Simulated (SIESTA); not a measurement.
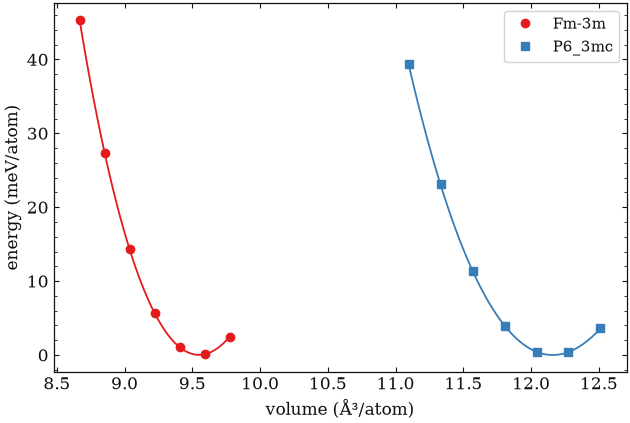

Energy against volume, with one curve for each structure, for MgO. Each energy curve has its own zero, so the curves don't rank the structures.

Settings that differ: Fm-3m: k mesh 11×11×11; P6_3mc: k mesh 9×9×6.

The fitted equilibrium volumes, smallest first, are Fm-3m 9.549, P6_3mc 12.159 Å³/atom. The fitted bulk moduli, smallest first, are P6_3mc 117.6, Fm-3m 152.3 GPa.

How it was computed, with SIESTA 5.4.2: DFT in numerical atomic orbitals with pseudopotentials, no spin polarisation; energies at scaled volumes of the given cell, shape and fractions fixed, counted from the fit's minimum, third-order Birch-Murnaghan fit. Level: PBEsol.

occupations Fermi–Dirac; smearing width 0.05 eV; potentials PseudoDojo 0.4 standard, converted to PSML, two zetas on semicore shells.

Note: mulliken charges mean little with such far-reaching orbitals.

Of two timed runs behind this (PBEsol equation of state; inputs of 2 to 4 atoms), the shorter needed 3.4 min of wall time and the longer 4.3 min, on one thread of Arm Neoverse V2. The hosts were shared with other jobs.
